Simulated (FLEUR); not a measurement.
**CdS: 7 runs along one coordinate**

System: CdS (2 atoms in the cell).
Method: Kohn-Sham DFT of a periodic cell, PBE, all-electron, no spin polarisation (FLEUR MaX-R8.1 (later development tree)).

The 7 runs differ only in the geometry, by an even scaling of the cell at fixed fractional positions. The structure derives from a Materials Project entry.

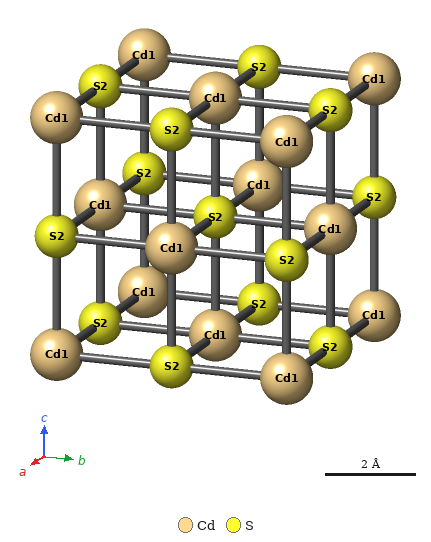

Figure 1. The structure of run 4 (ball-and-stick view of the cell 4 times as large as that of the calculation, set on its symmetry axes, seen slightly off an axis; atoms are numbered from 1 in the order of the input).

## Input of run 4
```
<?xml version="1.0" encoding="UTF-8" standalone="no"?>
<fleurInput fleurInputVersion="0.39">
   <comment>
      CdS                                                                                                 
   </comment>
   <calculationSetup>
      <cutoffs Kmax="4.15" Gmax="12.9" GmaxXC="12.9" numbands="0"/>
      <scfLoop itmax="60" minDistance="0.00001" maxIterBroyd="15" imix="Anderson" alpha="0.05" precondParam="0.0" spinf="2.0" sdNocoIR="T"/>
      <coreElectrons ctail="T" frcor="F" kcrel="0" coretail_lmax="0"/>
      <xcFunctional name="pbe" relativisticCorrections="F"/>
      <magnetism jspins="1"/>
      <soc l_soc="F" theta="0.0" phi="0.0" spav="F"/>
      <expertModes spex="0" secvar="F"/>
      <geometryOptimization l_f="T" forcealpha="1.0" forcemix="BFGS" epsdisp="0.0005" epsforce="0.0002"/>
      <ldaU l_linMix="F" mixParam="0.05" spinf="1.0"/>
   </calculationSetup>
   <cell>
      <bzIntegration valenceElectrons="26.0" mode="hist" fermiSmearingEnergy="0.00183747">
         <kPointListSelection listName="default-1"/>
         <!-- k-points included here -->
         <xi:include xmlns:xi="http://www.w3.org/2001/XInclude" href="kpts.xml"> </xi:include>
      </bzIntegration>
      <!-- symmetry operations included here -->
      <xi:include xmlns:xi="http://www.w3.org/2001/XInclude" href="sym.xml"> </xi:include>
      <bulkLattice scale="1.0">
         <bravaisMatrix>
            <row-1>    0.0000000000000000     5.2028771141982020     5.2028771141982020</row-1>
            <row-2>    5.2028771141982020     0.0000000000000000     5.2028771141982020</row-2>
            <row-3>    5.2028771141982020     5.2028771141982020     0.0000000000000000</row-3>
         </bravaisMatrix>
      </bulkLattice>
   </cell>
   <atomSpecies>
      <species name="Cadmium (Cd)" element="Cd" atomicNumber="48">
         <mtSphere radius="2.66" gridPoints="879" logIncrement="0.015"/>
         <atomicCutoffs lmax="11" lnonsphr="8"/>
         <electronConfig flipSpins="F">
            <coreConfig>(1s1/2) (2s1/2) (2p1/2) (2p3/2) (3s1/2) (3p1/2) (3p3/2) (3d3/2) (3d5/2)</coreConfig>
            <valenceConfig>(4s1/2) (4p1/2) (4p3/2) (5s1/2) (4d3/2) (4d5/2)</valenceConfig>
         </electronConfig>
         <energyParameters s="5" p="5" d="4" f="4"/>
         <lo type="SCLO" l="0" n="4" eDeriv="0"/>
         <lo type="SCLO" l="1" n="4" eDeriv="0"/>
         <lo type="SCLO" l="1" n="4" eDeriv="1"/>
         <lo type="SCLO" l="2" n="4" eDeriv="2"/>
         <lo type="SCLO" l="3" n="4" eDeriv="2"/>
      </species>
      <species name="Sulfur (S)" element="S" atomicNumber="16">
         <mtSphere radius="2.0" gridPoints="685" logIncrement="0.017"/>
         <atomicCutoffs lmax="8" lnonsphr="6"/>
         <electronConfig flipSpins="F">
            <coreConfig>(1s1/2) (2s1/2) (2p1/2) (2p3/2)</coreConfig>
            <valenceConfig>(3s1/2) (3p1/2) (3p3/2)</valenceConfig>
            <stateOccupation state="(3p1/2)" spinUp="0.666667" spinDown="0.666667"/>
            <stateOccupation state="(3p3/2)" spinUp="1.333333" spinDown="1.333333"/>
         </electronConfig>
         <energyParameters s="3" p="3" d="3" f="4"/>
         <lo type="SCLO" l="0" n="3" eDeriv="2"/>
         <lo type="SCLO" l="1" n="3" eDeriv="2"/>
         <lo type="SCLO" l="2" n="3" eDeriv="2"/>
         <lo type="SCLO" l="3" n="4" eDeriv="2"/>
      </species>
   </atomSpecies>
   <atomGroups>
      <atomGroup species="Cadmium (Cd)">
         <relPos label="                   1">.0000000000 .0000000000 .0000000000</relPos>
         <force calculate="T" relaxXYZ="TTT"/>
      </atomGroup>
      <atomGroup species="Sulfur (S)">
         <relPos label="                   2">1.000/2.000 1.000/2.000 1.000/2.000</relPos>
         <force calculate="T" relaxXYZ="TTT"/>
      </atomGroup>
   </atomGroups>
   <output dos="F" band="F" slice="F">
      <checks vchk="F" cdinf="F"/>
      <bandDOS minEnergy="-.5*Htr" maxEnergy="0.5*Htr" sigma="0.015" storeEVData="T"/>
      <vacuumDOS vacdos="F" integ="F" star="F" nstars="0" locx1="0.0" locy1="0.0" locx2="0.0" locy2="0.0" nstm="0" tworkf="0.0"/>
      <unfoldingBand unfoldBand="F" supercellX="1" supercellY="1" supercellZ="1"/>
      <plotting iplot="0" polar="F">
         <plot TwoD="T" vec1="  1.0  0.0  0.0" vec2="  0.0  1.0  0.0" vec3="  0.0  0.0  1.0" zero="  0.0  0.0  0.0" file="plot"/>
      </plotting>
      <chargeDensitySlicing numkpt="0" minEigenval="0.0" maxEigenval="0.0" nnne="0" pallst="F"/>
      <specialOutput eonly="F"/>
      <moessbauerParams electricFieldGradient="T" isomerShift="T" coreHyperfine="T" valenceHyperfine="T"/>
      <magneticCircularDichroism mcd="F" energyLo="-10.0" energyUp="0.0"/>
   </output>
  <!-- We include the file relax.xml here to enable relaxations (see documentation) -->
  <xi:include xmlns:xi="http://www.w3.org/2001/XInclude" href="relax.xml"> <xi:fallback/> </xi:include>
</fleurInput>
```

Command:
```bash
inpgen -f crystal.txt -profile fastHighL; fleur_MPI
```

Lattice vectors (Å) and fractional positions of run 4:
```
   0.000000    2.753244    2.753244
   2.753244    0.000000    2.753244
   2.753244    2.753244    0.000000
Cd  0.000000  0.000000  0.000000
S   0.500000  0.500000  0.500000
```

Run 3 has the same physical settings and fractional positions; its lattice vectors (Å) are:
```
   0.000000    2.734765    2.734765
   2.734765    0.000000    2.734765
   2.734765    2.734765    0.000000
```

## Results, with one run withheld

```tsv
run	volume per atom (Å³)	free energy per atom, from the lowest run given (meV)	gap on the mesh (eV)
1	19.618	15.20	0.26
2	20.036	5.69	0.26
3	20.453	?	?
4	20.871	0.00	0.26
5	21.288	2.85	0.26
6	21.705	8.96	0.26
7	22.123	17.98	0.26
```

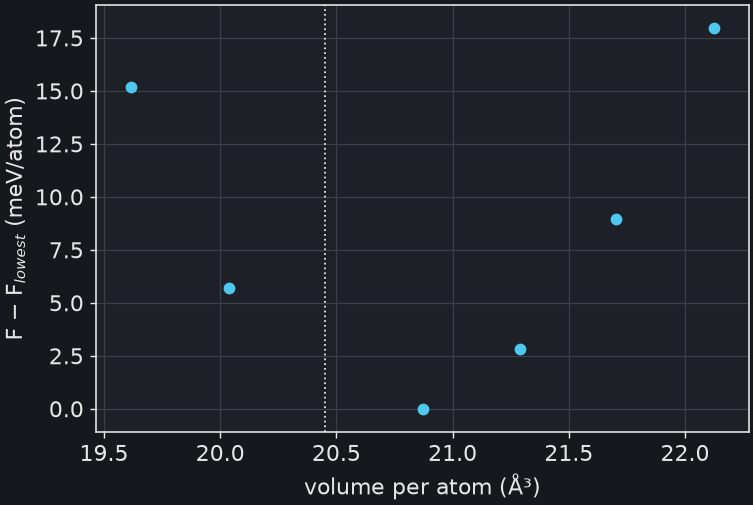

Figure 2. Free energy per atom of the runs given; the dotted line marks run 3.

Estimate the energy of run 3 from the others.

A cubic polynomial in V^(−2/3) (the Birch–Murnaghan form), fitted to the 6 runs given, misses them by under 0.01 meV per atom. With x = V^(−2/3) − 0.13176 Å⁻², it reads F = 0.11359 − 814.72 x + 5.9479e+05 x² + 1.6267e+06 x³ (meV per atom). At run 3 it gives 0.80 meV per atom, and the run itself gives 0.80. The fit has its minimum at 20.747 Å³ per atom, where V d²F/dV² gives 72 GPa: the bulk modulus at this level, since symmetry fixes the shape and the positions.

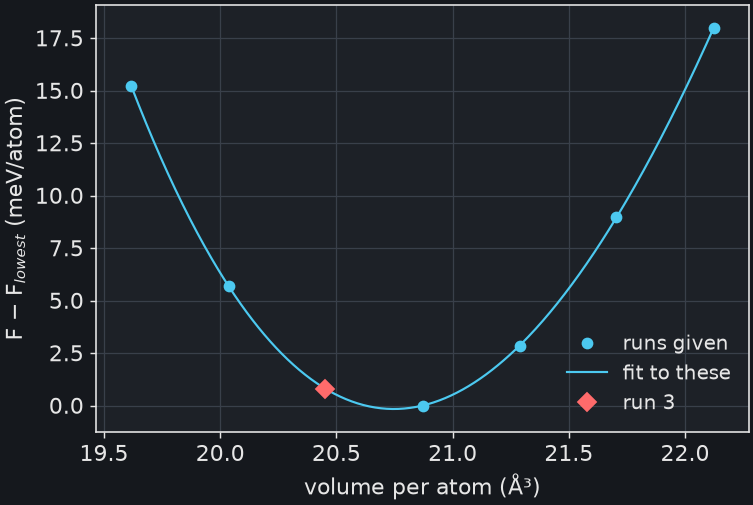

Figure 3. The fit and the withheld run.

## Output (run 3)
```
Welcome to FLEUR        (www.flapw.de)
      MaX-Release 8.1          (www.max-centre.eu)

 ========== k-point set info ==========
 Selected k-point list: default-1
 k-point list type: mesh
 8 x 8 x 8
 Number of k points: 29

 ------------Calculation Setup---------------------------
 Number of MPI-tasks      :            1
 Number of PE/node        :            1
 Number of OMP-threads    :            1
 Most efficient MPI parallelization for:
           1          29
 Additional eigenvalue parallelization possible
 Number of basis functions:          413
 Approximate size of matrices (H+S) per k-point:         0.003 GB
 --------------------------------------------------------

 Iteration:     1   Distance:       8.48607586 me/bohr^3

 Iteration:     2   Distance:       7.54822730 me/bohr^3

 Iteration:     3   Distance:       3.75855323 me/bohr^3

 Iteration:     4   Distance:       1.76389682 me/bohr^3

 Iteration:     5   Distance:       1.20509459 me/bohr^3

 Iteration:     6   Distance:       0.33487486 me/bohr^3

 Iteration:     7   Distance:       0.29261834 me/bohr^3

 Iteration:     8   Distance:       0.05260438 me/bohr^3

 Iteration:     9   Distance:       0.02452832 me/bohr^3

 Iteration:    10   Distance:       0.00333478 me/bohr^3

 Iteration:    11   Distance:       0.00166520 me/bohr^3

 Iteration:    12   Distance:       0.00037784 me/bohr^3

 Iteration:    13   Distance:       0.00004596 me/bohr^3

 Iteration:    14   Distance:       0.00004064 me/bohr^3

 Iteration:    15   Distance:       0.00000420 me/bohr^3

 ********************************************************************
 Run finished successfully
 Stop message:
   all done
 ********************************************************************
```

Wall times with 2 atoms in the input: PBE equation of state (6 runs), 24 to 27 s each; PBE single point, 41 s. They ran on one thread of Arm Neoverse V2. This isn't a like-for-like benchmark. The hosts were shared with other jobs, which can slow a run.
